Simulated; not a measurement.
The calculation's input:

```
crystal:
  lattice:
    - [4.3842777139, 0.0, 0.0]
    - [-2.192138857, 3.7968958775, 0.0]
    - [0.0, 0.0, 6.9812472453]
  atoms:
    - { symbol: Mg, position: [0.6666666667, 0.3333333333, 0.496262988] }
    - { symbol: Mg, position: [0.3333333333, 0.6666666667, 0.996262988] }
    - { symbol: Te, position: [0.3333333333, 0.6666666667, 0.378736012] }
    - { symbol: Te, position: [0.6666666667, 0.3333333333, 0.878736012] }
basis:
  ecutwfc: 420
kpoints:
  mp_grid: { grid: [6, 6, 4] }
hamiltonian:
  xc: pbesol
scf:
  occupations: { method: gaussian, width: 0.02 }
output:
  forces: true
  stress: true
  eigenvalues: true
  write_density: true
  write_potential: true
  elf: true
  volumetric_format: npy
relax:
  adjacent_minimum: "off"
  f_tol: 0.01
  max_steps: 60
  cell: { stress_tol: 0.1 }
```

Launched as:

```sh
dft run input.yaml --threads 1 --pin off --max-ram 2560MiB --backend cpu --events-out ev --progress --plain --runs-dir out
```

Below, planes, directions and counts refer to the conventional cell (a = 4.56 Å, b = 4.56 Å, c = 7.41 Å, α = 90.00°, β = 90.00°, γ = 120.00°).

The fields are those of the relaxed geometry.

Space group P6₃mc; a cell that goes back to a database of computed crystals (as listed there, or changed since), not necessarily the ambient phase.

The calculation used an electronic-structure code, DFT PBEsol, scalar-relativistic, plane waves, PAW.

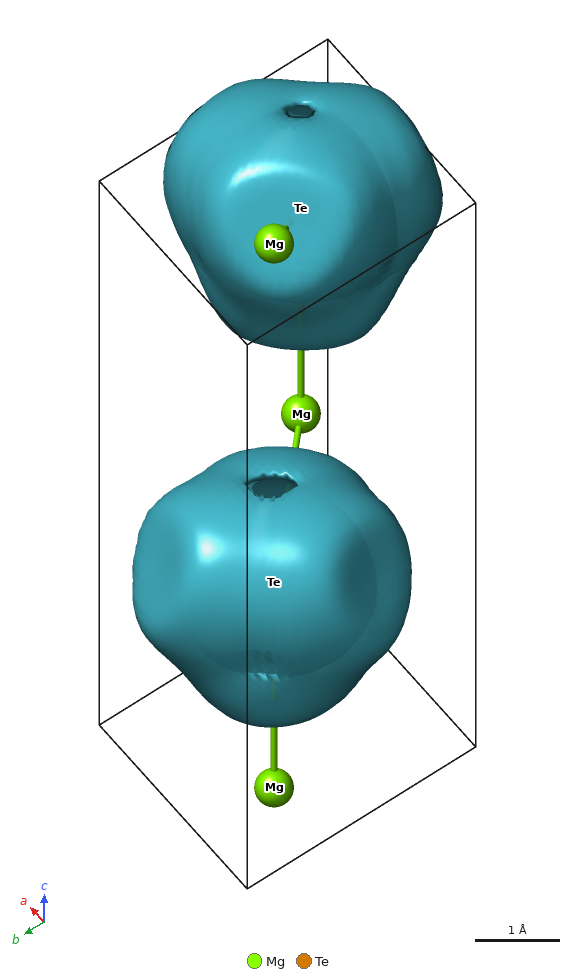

MgTe. Isosurface of the electron localisation function at 0.65 (cyan), seen at an oblique angle. Only the valence region is drawn (cores and ρ < 0.01 e/Å³ removed). Sticks mark near contacts.

In a PAW calculation such maps are meaningful between the atoms, not at the nuclei.

Q: What do the ELF domains correspond to?

A: The ELF exceeds this value in two regions wrapped around Te (the valence shell of each), counted in one cell of 4 atoms. Regions shared between cells count once. Along the contacts the grid gives the following. Mg–Te (2.79 Å): the ELF peaks at about 0.85 in the valence shell of Te, 1.4 Å from its nucleus, and is about 0.85 at the midpoint.

Cost: the PBEsol cell relaxation behind this (4 atoms in its input) took 43 s of wall time on one thread of Arm Neoverse V1, with a peak memory of 0.37 GiB. The host was shared, and the program was a development build.
